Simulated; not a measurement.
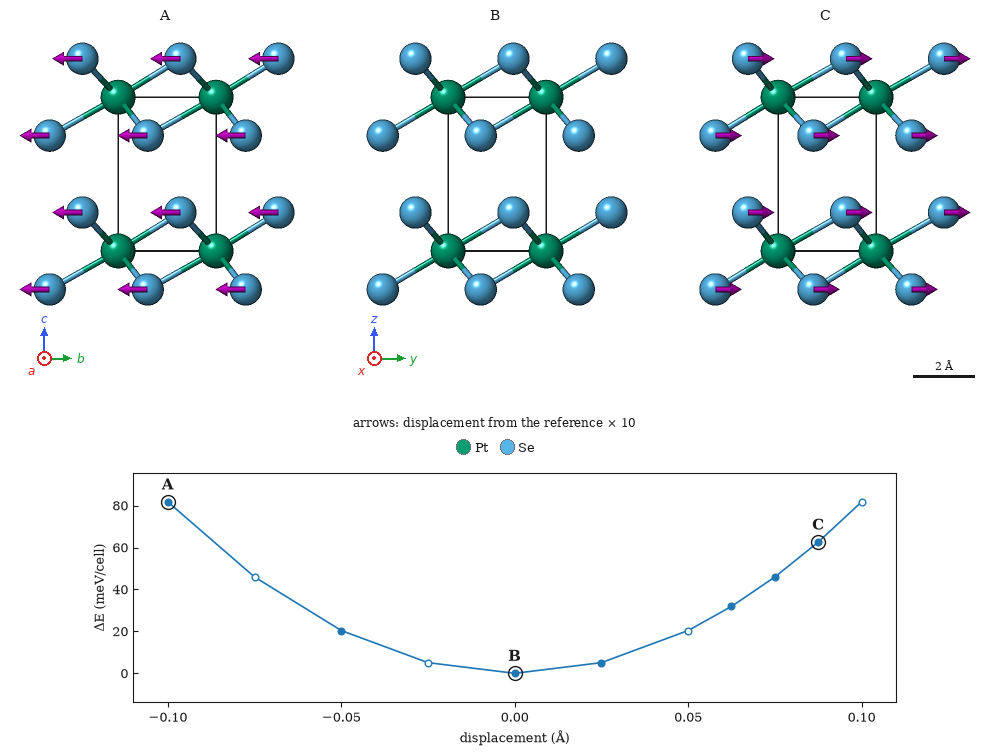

Energy scan for crystalline PtSe₂ (P-3m1), in which the whole Se sublattice is shifted rigidly, along Cartesian [0 1 0], all else fixed. The lettered frames are marked on the plot. Hollow markers are points alike by symmetry, not computed again. A ball-and-stick model of the cell of the calculation, repeated 2 × 1 × 1 with one cell outlined, seen along the a axis. Purple arrows: displacements from the reference.

Method: DFT PBE, scalar-relativistic, plane waves, PAW. Set-up: plane-wave cutoff 420 eV; k-point mesh 12 × 12 × 10; occupations gaussian; smearing width 0.15 eV; no spin polarisation. Energies (free energies at the smearing named) are counted from the cell as listed in its source, which wasn't relaxed.

What does the scan show?

Answer. The lowest computed point lies at the displacement 0.00 Å (0.0 meV/cell). The end points stand at 81.8 meV/cell (−0.10 Å) and 81.8 meV/cell (0.10 Å). A fit over the points gives a curvature at zero of about 16 eV/Å² per cell. The well is symmetric. At the highest point the shortest interatomic distance is 2.41 Å, against 2.50 Å in the reference. The distortion takes the space group from P-3m1 to Cm.

The computed points:

| displacement (Å) | ΔE (meV/cell) |
| --- | --- |
| −0.1000 | 81.8 |
| −0.0750 | 45.9 |
| −0.0500 | 20.4 |
| −0.0250 | 5.1 |
| 0.0000 | 0.0 |
| 0.0250 | 5.1 |
| 0.0500 | 20.4 |
| 0.0625 | 31.9 |
| 0.0750 | 45.9 |
| 0.0875 | 62.6 |
| 0.1000 | 81.8 |

Points that are alike by symmetry were computed once.

Limits of the set-up: without a dispersion correction the spacing of layers or molecules that only dispersion holds together is unreliable.

Run times: 7 of the runs behind this (PBE single point; inputs of 3 atoms) took 5.3 s to 2.2 min of wall time each (median 1.7 min), on one thread of AMD EPYC 9R45 (Zen 5) or Intel Xeon at 2.5 GHz (Skylake/Cascade Lake). Launch command: `dft run input.yaml --threads 1 --pin off --max-ram 2560MiB --backend cpu --events-out ev --progress --plain --runs-dir out`. The hosts were shared, so the times are rough. The program was a development build.
